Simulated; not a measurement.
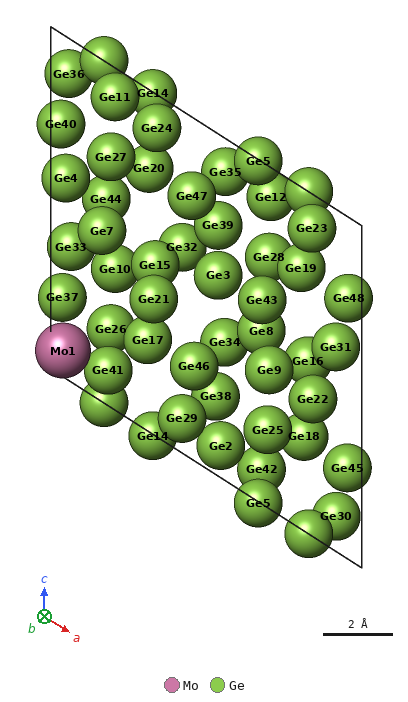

**Figure 1.** The structure as given in the input (spheres-only view of the cell of the calculation, along the b axis; atoms are numbered from 1 in the order of the input). An atom can appear more than once, as a periodic image.

# Run report: Ge47Mo (charge +1), single-point calculation (part 1 of 3)

The run: single-point calculation of Ge47Mo (defect cell, 48 atoms in the cell, total charge +1). Method and program: DFT PBE, scalar-relativistic, plane waves, PAW, spin-polarised.

The structure derives from an entry of the Crystallography Open Database. Figures and captions count atoms from 1; the log counts them from 0 in places.

### Input file
```yaml
crystal:
  lattice:
    - [-5.93, 5.93, 6.98]
    - [5.93, -5.93, 6.98]
    - [5.93, 5.93, -6.98]
  atoms:
    - { symbol: Mo, position: [0.0387851033, 0.0375644012, 0.0767503987], spin: 1.2 }
    - { symbol: Ge, position: [0.5468020377, 0.5468880935, 0.0940898626] }
    - { symbol: Ge, position: [0.5382650822, 0.0462400021, 0.5866211885] }
    - { symbol: Ge, position: [0.0479922081, 0.539532841, 0.5859785659] }
    - { symbol: Ge, position: [0.6670805836, 0.0776650263, -0.004109167] }
    - { symbol: Ge, position: [0.1708927131, 0.5799146539, 0.001090984] }
    - { symbol: Ge, position: [0.1642433764, 0.0788839123, 0.500273945] }
    - { symbol: Ge, position: [0.6770033849, 0.5824929276, 0.5057970604] }
    - { symbol: Ge, position: [0.7024448397, 0.2025335325, 0.4056776984] }
    - { symbol: Ge, position: [0.207128624, 0.7072039962, 0.414126131] }
    - { symbol: Ge, position: [0.2062583943, 0.2047579863, 0.9152347036] }
    - { symbol: Ge, position: [0.7079853069, 0.7101552833, 0.9147753412] }
    - { symbol: Ge, position: [0.8299630938, 0.4212727046, 0.0008864198] }
    - { symbol: Ge, position: [0.3279812917, 0.9177999202, -0.0041406506] }
    - { symbol: Ge, position: [0.3355990822, 0.421817784, 0.5003659437] }
    - { symbol: Ge, position: [0.8281825873, 0.9228510872, 0.5054677932] }
    - { symbol: Ge, position: [0.3115137185, 0.2154556401, 0.2665456922], spin: 0.2 }
    - { symbol: Ge, position: [0.8148182386, 0.7184912999, 0.2763492668] }
    - { symbol: Ge, position: [0.8060120888, 0.2169539186, 0.7643995328] }
    - { symbol: Ge, position: [0.3162612751, 0.7125449874, 0.7699613834] }
    - { symbol: Ge, position: [0.330875288, 0.0693069513, 0.3969254791] }
    - { symbol: Ge, position: [0.8433499115, 0.5688151038, 0.4024744552] }
    - { symbol: Ge, position: [0.8402442134, 0.0780993408, 0.899465673], spin: 0.2 }
    - { symbol: Ge, position: [0.3411635756, 0.5686805702, 0.9031561448] }
    - { symbol: Ge, position: [0.6976978691, 0.2929803169, 0.2281316284] }
    - { symbol: Ge, position: [0.1933797414, 0.7929607362, 0.2306589634] }
    - { symbol: Ge, position: [0.1935092532, 0.2922878847, 0.7326349198] }
    - { symbol: Ge, position: [0.7027329058, 0.7991541385, 0.7353470044] }
    - { symbol: Ge, position: [0.4222005052, 0.1891814461, 0.10081373] }
    - { symbol: Ge, position: [0.9185813428, 0.6912955425, 0.1034334958] }
    - { symbol: Ge, position: [0.9166465184, 0.1891290426, 0.597168059] }
    - { symbol: Ge, position: [0.4228367402, 0.6909676172, 0.6013351577] }
    - { symbol: Ge, position: [0.0655101199, 0.327122266, 0.3960923772] }
    - { symbol: Ge, position: [0.5586903284, 0.8332017281, 0.4026406878] }
    - { symbol: Ge, position: [0.5618147486, 0.33445666, 0.9032660112] }
    - { symbol: Ge, position: [0.0575685396, 0.8195458415, 0.8968979166], spin: 0.2 }
    - { symbol: Ge, position: [0.0369663609, 0.4382442568, 0.2309064887] }
    - { symbol: Ge, position: [0.529750332, 0.9344764984, 0.2280897262] }
    - { symbol: Ge, position: [0.5383970329, 0.4401127151, 0.7325427821] }
    - { symbol: Ge, position: [0.032428335, 0.9361740911, 0.7348264707] }
    - { symbol: Ge, position: [0.184522299, 0.412534406, 0.1037241485] }
    - { symbol: Ge, position: [0.6778009666, 0.9113113686, 0.1006866398] }
    - { symbol: Ge, position: [0.6799913649, 0.4076623847, 0.5972474485] }
    - { symbol: Ge, position: [0.1783692343, 0.9105732034, 0.6010642435] }
    - { symbol: Ge, position: [0.9543115369, 0.0503709816, 0.2655841407], spin: 0.2 }
    - { symbol: Ge, position: [0.4612207901, 0.5575680966, 0.2765291581] }
    - { symbol: Ge, position: [0.4535303545, 0.057455016, 0.7701858107] }
    - { symbol: Ge, position: [0.9579595421, 0.5459279478, 0.7635345181] }
magnetization:
  spin_polarized: true
total_charge: 1
basis:
  ecutwfc: 420
  fft_grid_basis: typed
kpoints:
  mp_grid: { grid: [2, 2, 2] }
hamiltonian:
  xc: pbe
  pseudopotentials: { kind: paw }
scf:
  occupations: { method: gaussian, width: 0.05 }
output:
  forces: true
  stress: false
  eigenvalues: true
  bader: true
  write_density: true
  volumetric_format: npy
  populations: true
```

Machine: 8 threads of Arm Neoverse V2, 24 GiB of memory available, shared host.

Run as:
```bash
dft run input.yaml --threads 8 --pin off --max-ram 16384MiB --backend cpu --events-out ev --progress --plain --runs-dir out
```

### Log
```
Engine: dft, aarch64-unknown-linux-gnu
Pseudopotentials: kind: paw
Pseudopotential: Mo, paw, valence charge 14, recommended cutoff 420 eV (normal), Mo.paw
Pseudopotential: Ge, paw, valence charge 14, recommended cutoff 420 eV (normal), Ge.paw
Functional definition: PBE
  parameter kappa = 0.804
  parameter beta = 0.06672455060314922
  exchange = pbe_x(kappa = kappa, mu = beta*pi^2/3)
  correlation = pbe_c(beta = beta)
Crystal: 48 atoms, lattice volume = 981.804 Å³
Basis set: ecut = 420 eV, 19211 PW (Γ), exchange–correlation on 150×150×150 points (8 copies of the dense FFT grid, shifted against one another)
Bands: 404, of which v1, the nominal top of the filled ones, is band 336 counted from 1 (335 counted from 0)
Symmetry: 1 space group operations
Space group: P1 (ITA 1), of the structure as read, at distance tolerance 9.9e-5 Å
Magnetic group: BNS 1.1 (UNI 1), of the structure as read, at distance tolerance 9.9e-5 Å
k-points: 8
Non-local potential: Mo, projectors of the file, l = 0: 3, l = 1: 2, l = 2: 2, l = 3: 1
Non-local potential: Ge, projectors of the file, l = 0: 2, l = 1: 2, l = 2: 3, l = 3: 1
PAW form: soft (Blöchl's): semilocal exchange-correlation on the pseudo side does not see the compensation charge
PAW one-centre angular grid: Mo, 590 points (default); XC on 64 Gauss nodes
PAW one-centre angular grid: Ge, 590 points (default); XC on 64 Gauss nodes
Initial density: superposition of atomic densities (chi_scale 0.1, normalization cell)
Starting moments: Σ|m| = 2 μB on 5 of 48 sites
Initial wavefunctions: pseudopotential atomic-orbital guess
Functional: x = pbe(κ = 0.804, μ = 0.2195149727645171), c = pbe(β = 0.06672455060314922)
iter 1 solved again at ethr=1.55e-3 eV; its pass at ethr=3.10e-3 eV (dr2=1.04e1 eV) is discarded
SCF iter   1: F=—  HF=-206817.369585 eV  |F-HF|=—  |Δ(HF+E_count)|=         —  Δρ=1.75e-2 (↑1.75e-2 ↓1.68e-2)  dr2=1.05e1  dr2_m=6.53e-2  M=0.772 μB ∫|m|=1.039 μB  β_m=0.30  ethr=1.55e-3  ⟨swp⟩=1.2  Hψ=28816  notcnv=0
Mixer restart at iter 1: flushing history
preconditioner: auto → Kerker (q_TF=auto, 2.561 Å⁻¹)  [metal: Δε(μ)=0.030 eV  Ē_g=22.125 eV  σ=0.050 eV  W_gap=0.32  n_scr=288 (ndim 8)  ℏωp=30.5 eV  f_vac=0.000  D(μ)=7.24/eV (n_scr^D=18)]
spin=Collinear: Kerker preconditioning applied to the charge; magnetization (m = ρ↑ − ρ↓) channel mixes plain (no charge-response kernel on spin).
SCF iter   2: F=—  HF=-206818.352418 eV  |F-HF|=—  |Δ(HF+E_count)|=   9.83e-1  Δρ=1.34e-2 (↑1.34e-2 ↓1.32e-2)  dr2=6.25e0  dr2_m=3.20e-2  M=0.806 μB ∫|m|=1.061 μB  β_m=0.65  ethr=1.55e-3  ⟨swp⟩=2.0  Hψ=7217  notcnv=0
SCF iter   3: F=—  HF=-206819.688808 eV  |F-HF|=—  |Δ(HF+E_count)|=    1.34e0  Δρ=4.72e-3 (↑4.72e-3 ↓2.30e-3)  dr2=7.97e-1  dr2_m=5.83e-2  M=1.353 μB ∫|m|=1.629 μB  β_m=0.82  ethr=9.31e-4  ⟨swp⟩=2.9  Hψ=13942  notcnv=0  defer=423
SCF iter   4: F=—  HF=-206819.672238 eV  |F-HF|=—  |Δ(HF+E_count)|=   1.66e-2  Δρ=1.38e-3 (↑1.38e-3 ↓1.34e-3)  dr2=1.44e-1  dr2_m=5.15e-4  M=1.529 μB ∫|m|=1.870 μB  β_m=0.81  ethr=1.19e-4  ⟨swp⟩=2.5  Hψ=12518  notcnv=0  defer=917
SCF iter   5: F=—  HF=-206819.647514 eV  |F-HF|=—  |Δ(HF+E_count)|=   2.47e-2  Δρ=1.09e-3 (↑1.09e-3 ↓5.57e-4)  dr2=2.71e-2  dr2_m=2.15e-3  M=1.508 μB ∫|m|=1.902 μB  β_m=0.76  ethr=2.14e-5  ⟨swp⟩=2.0  Hψ=12100  notcnv=0  defer=960
SCF iter   6: F=—  HF=-206819.652250 eV  |F-HF|=—  |Δ(HF+E_count)|=   4.74e-3  Δρ=3.60e-4 (↑3.60e-4 ↓2.74e-4)  dr2=6.98e-3  dr2_m=1.00e-4  M=1.480 μB ∫|m|=1.880 μB  β_m=0.88  ethr=4.04e-6  ⟨swp⟩=2.0  Hψ=11874  notcnv=0  defer=950
SCF iter   7: F=—  HF=-206819.654620 eV  |F-HF|=—  |Δ(HF+E_count)|=   2.37e-3  Δρ=1.27e-4 (↑1.27e-4 ↓1.10e-4)  dr2=8.82e-4  dr2_m=2.42e-5  M=1.462 μB ∫|m|=1.870 μB  β_m=0.94  ethr=1.04e-6  ⟨swp⟩=2.0  Hψ=11959  notcnv=0  defer=974
SCF iter   8: F=—  HF=-206819.654957 eV  |F-HF|=—  |Δ(HF+E_count)|=   3.37e-4  Δρ=6.08e-5 (↑4.99e-5 ↓6.08e-5)  dr2=3.69e-4  dr2_m=7.49e-7  M=1.466 μB ∫|m|=1.871 μB  β_m=0.97  ethr=1.31e-7  ⟨swp⟩=2.0  Hψ=11895  notcnv=0  defer=977
SCF iter   9: F=—  HF=-206819.654989 eV  |F-HF|=—  |Δ(HF+E_count)|=   3.22e-5  Δρ=4.08e-5 (↑4.08e-5 ↓3.23e-5)  dr2=5.10e-5  dr2_m=2.04e-6  M=1.462 μB ∫|m|=1.868 μB  β_m=0.77  ethr=5.50e-8  ⟨swp⟩=2.0  Hψ=11833  notcnv=0  defer=978
SCF iter  10: F=—  HF=-206819.654944 eV  |F-HF|=—  |Δ(HF+E_count)|=   4.53e-5  Δρ=2.79e-5 (↑2.79e-5 ↓1.31e-5)  dr2=3.57e-5  dr2_m=7.60e-7  M=1.461 μB ∫|m|=1.867 μB  β_m=0.86  ethr=7.60e-9  ⟨swp⟩=2.0  Hψ=11782  notcnv=0  defer=980
SCF iter  11: F=—  HF=-206819.654954 eV  |F-HF|=—  |Δ(HF+E_count)|=   1.08e-5  Δρ=5.77e-6 (↑5.77e-6 ↓5.46e-6)  dr2=2.49e-6  dr2_m=1.41e-8  M=1.461 μB ∫|m|=1.866 μB  β_m=0.93  ethr=5.32e-9  ⟨swp⟩=2.0  Hψ=11836  notcnv=0  defer=980
SCF iter  12: F=—  HF=-206819.654955 eV  |F-HF|=—  |Δ(HF+E_count)|=   7.78e-7  Δρ=4.34e-6 (↑4.34e-6 ↓2.24e-6)  dr2=1.52e-6  dr2_m=2.89e-8  M=1.461 μB ∫|m|=1.866 μB  β_m=0.97  ethr=3.71e-10  ⟨swp⟩=2.0  Hψ=11838  notcnv=0  defer=980
SCF iter  13: F=—  HF=-206819.654955 eV  |F-HF|=—  |Δ(HF+E_count)|=   5.12e-9  Δρ=2.34e-6 (↑2.34e-6 ↓9.74e-7)  dr2=3.60e-7  dr2_m=6.23e-9  M=1.461 μB ∫|m|=1.866 μB  β_m=0.94  ethr=2.26e-10  ⟨swp⟩=2.0  Hψ=6767  notcnv=0  defer=980
SCF iter  14: F=—  HF=-206819.654955 eV  |F-HF|=—  |Δ(HF+E_count)|=   1.11e-8  Δρ=4.14e-7 (↑4.14e-7 ↓3.56e-7)  dr2=9.95e-9  dr2_m=7.80e-11  M=1.461 μB ∫|m|=1.866 μB  β_m=0.81  ethr=5.37e-11  ⟨swp⟩=2.0  Hψ=11827  notcnv=0  defer=980
SCF iter  15: F=-206819.654955 eV  HF=-206819.654955 eV  |F-HF|=3.26e-9  |Δ(HF+E_count)|=   2.53e-9  Δρ=2.27e-7 (↑2.27e-7 ↓1.69e-7)  dr2=4.39e-9  dr2_m=3.64e-11  M=1.461 μB ∫|m|=1.866 μB  ethr=1.48e-12  ⟨swp⟩=5.9  Hψ=27911  notcnv=0
SCF 1 converged in 15 iterations: F = -206819.654955 eV  dr2 = 4.39e-9
  greatest PAW one-centre occupation: 0.999 electrons in one spin orbital (limit 2), on the Mo atom at site 0 (counted from 0), in its partial waves of l = 0
```

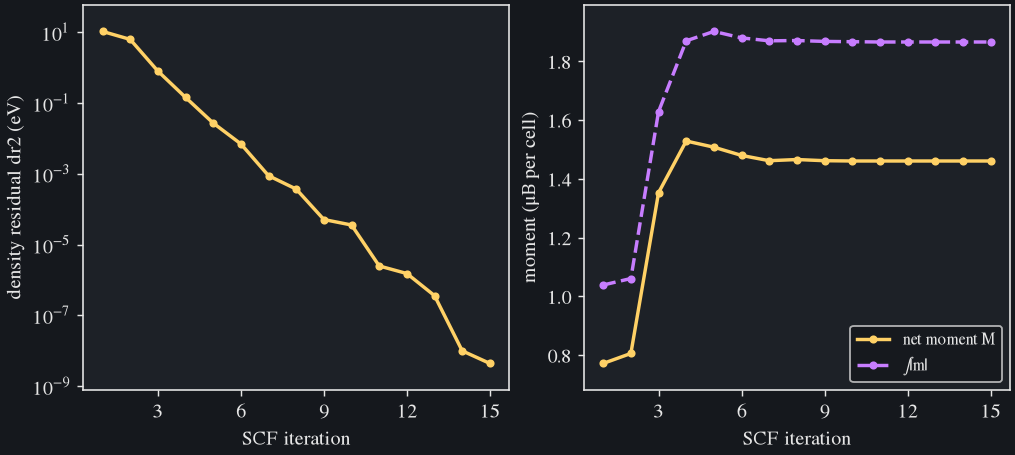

**Figure 2.** Convergence of the self-consistent field: density residual dr2 and magnetic moment against the SCF iteration. The residual falls at every step. The net moment goes from 0.8 to 1.5 μB per cell.

```
SCF converged after 15 iterations
Magnetization: 1.4609 μB (336.2305 up, 334.7695 down)
Absolute magnetization: 1.8693 μB (∫|ρ↑−ρ↓|, with the PAW one-centre terms)
Spin contamination: 0.1952 ħ² per cell (⟨S²⟩ above its minimum at these occupations)
Per-site moments (μB) at R_I (Å): [(0.9819505791572422, 1.0301779544753822), (0.00022585978801698597, 1.0272251980155038), (0.00028636605399991487, 1.0267673056805502), (-3.074524963766924e-5, 1.0267007902299223), (0.006598824118859463, 1.0272502150122214), (0.0020576277942926575, 1.027838807619566), (0.004848957674860865, 1.026044214017817), (-0.002454291057988289, 1.0262400850510962), (0.0020624396400414488, 1.0293108530490123), (0.004724231538991438, 1.0302530710339948), (0.0008431325363480064, 1.0273254590592484), (0.0006719479932356034, 1.0275822437806965), (0.002293787269827018, 1.0278885084596987), (0.006544645038943484, 1.028081642857749), (0.004946656981506384, 1.025650702314576), (-0.0024650852081435724, 1.0259632539965944), (-0.017171072314141576, 1.025650702314576), (0.0001567194181918787, 1.028520036453485), (0.00034063335957521386, 1.0262088965665355), (0.0010187188315025823, 1.029355506579805), (0.003701708052178417, 1.0303109807633177), (0.0009864112830707992, 1.02877169126049), (-0.017067545875216878, 1.0262088965665355), (0.0006059034944058717, 1.0274617043534777), (-0.00025105639935464206, 1.0272502150122214), (0.0014759448105628613, 1.0307164734069605), (0.0033756305585412494, 1.026044214017817), (0.004340274544250374, 1.0323563563109024), (0.00032203872331441826, 1.0273254590592484), (0.000931437074122779, 1.0276544439184776), (0.00019965719949368194, 1.0259632539965944), (0.006441302641237767, 1.0290034826414833), (0.003631281531057822, 1.0299866168848673), (0.0010143887194526305, 1.028569608188522), (0.0005780889841687378, 1.0272251980155038), (-0.017236492146725665, 1.0257489008434657), (0.0015042655627612908, 1.0302530710339948), (-0.000333952377358672, 1.028081642857749), (0.0031009242102642723, 1.026396817397497), (0.004157854641278212, 1.0324854141224613), (0.000842853305740959, 1.0274215411825494), (0.0002706189445641281, 1.0275822437806965), (8.430579994815805e-5, 1.0262400850510962), (0.006296735971338151, 1.0289935185028438), (-0.01710582910523389, 1.0262180504025142), (9.826061672344134e-5, 1.028691230616634), (0.0009029181506005944, 1.0283513393238863), (-2.0016556515292592e-5, 1.0257489008434657)]
Free energy (F): -206819.654955 eV
Harris-Foulkes:  -206819.654955 eV  (|F-HF|=3.26e-9)
Internal energy: -206819.637702 eV  (E = F + TS)
E sigma→0 (E₀):  -206819.646329 eV
Entropy (-TS):   -0.017253 eV (-0.359 meV/atom)
Fermi energy:    9.347710 eV
--- Per-component energies (eV) ---
  E_band       = -6302.987405
  E_kinetic    = 5656.387756
  E_local      = -109558.198329  (includes V_loc(G=0)·N_el)
  E_nonlocal   = 19776.888466
  E_hartree    = 47926.807618
  E_xc         = -3725.884451
  E_vxc        = -3252.739574  (∫ρ·V_xc dr)
  E_paw        = -98096.015437  (= ΣΔE_a)
  E_vpaw       = -14778.959652  (= ΣTr[D̂ρ^β])
  E_aug_tail   = 0.014403  (compensation charges beyond the density's cutoff)
  E_ewald      = -68799.637727
  E_smearing   = -0.017253  (= −TS)
  E_closure    = -0.000000  (closes the sum)
  E_deformation_potential = 15.797760  (in the stress; not in F)
  Σ components = -206819.654955   (vs F -206819.654955, Δ=0.00e0)
--- Forces (eV/Å), atoms counted from 1 ---
  atom   1  Mo    -0.02080389    -0.01457014     0.00387482
  atom   2  Ge    -0.00108578    -0.00282779     0.00086279
  atom   3  Ge    -0.01003566     0.02558102    -0.00224188
  atom   4  Ge     0.03481626    -0.00942628     0.00286023
  atom   5  Ge     0.05257627    -0.00484093    -0.09266613
  atom   6  Ge     0.04520030     0.00666002    -0.00114836
  atom   7  Ge     0.03319400     0.04727252     0.01190125
  atom   8  Ge     0.01997040    -0.00354758     0.03979146
  atom   9  Ge    -0.01539426    -0.01776906     0.00006866
  atom  10  Ge     0.00224274    -0.00461755    -0.00371248
  atom  11  Ge    -0.00670220    -0.01724770    -0.00955356
  atom  12  Ge    -0.01091073     0.00535236     0.01061774
  atom  13  Ge     0.00848571     0.04683027     0.00048604
  atom  14  Ge    -0.00070344     0.05232158     0.10063161
  atom  15  Ge     0.04125152     0.04200647    -0.01315215
  atom  16  Ge    -0.00689375     0.02366647    -0.03800825
  atom  17  Ge    -0.00377059    -0.05447998    -0.04809061
  atom  18  Ge    -0.02132508     0.00243899    -0.01207015
  atom  19  Ge     0.03579415    -0.03248936     0.01395730
  atom  20  Ge    -0.06724321     0.00411810    -0.04537955
  atom  21  Ge    -0.02020319    -0.00934053    -0.02288876
  atom  22  Ge    -0.00597075     0.00856350     0.04621342
  atom  23  Ge    -0.06415796     0.07131314     0.12395487
  atom  24  Ge    -0.01447008     0.02630199     0.03372530
  atom  25  Ge     0.03631770     0.03038339     0.03541350
  atom  26  Ge    -0.03387676    -0.01262105     0.01065506
  atom  27  Ge     0.00189140    -0.00376935     0.03107309
  atom  28  Ge    -0.03860468     0.04620824    -0.03157455
  atom  29  Ge    -0.03758159    -0.02991894     0.09561619
  atom  30  Ge     0.01327777    -0.01079380     0.01647001
  atom  31  Ge     0.01750829     0.00562864     0.03145250
  atom  32  Ge     0.01441021    -0.02606128     0.06357681
  atom  33  Ge    -0.01226986    -0.02201892     0.01610539
  atom  34  Ge     0.01033370    -0.00690287    -0.04266515
  atom  35  Ge     0.02560072    -0.01215408    -0.03573639
  atom  36  Ge     0.06995016    -0.05598739    -0.12913121
  atom  37  Ge    -0.01270258    -0.03561539    -0.01037753
  atom  38  Ge     0.03586333     0.02399539    -0.03180198
  atom  39  Ge    -0.00709221    -0.00097352    -0.03036523
  atom  40  Ge     0.04797564    -0.03320285     0.02823708
  atom  41  Ge    -0.01231682     0.01370935    -0.01666696
  atom  42  Ge    -0.03929274    -0.02965535    -0.09665973
  atom  43  Ge     0.00434577     0.01461625    -0.02915811
  atom  44  Ge    -0.02492573     0.01582657    -0.06642104
  atom  45  Ge    -0.04086725     0.00314053     0.05482918
  atom  46  Ge    -0.00264140    -0.02073846     0.01070549
  atom  47  Ge     0.00893783    -0.07742297     0.03914871
  atom  48  Ge    -0.02810145     0.03305817    -0.01275883
  max |Σ_I F_I| component: 2.41e-7 eV/Å
--- Band table (eV; the first three rows and the last of 16) ---
```

Timing: the run behind this (48 atoms in its input) took 3.8 min on 8 threads of Arm Neoverse V2. The machine was shared, and the program was a development build.
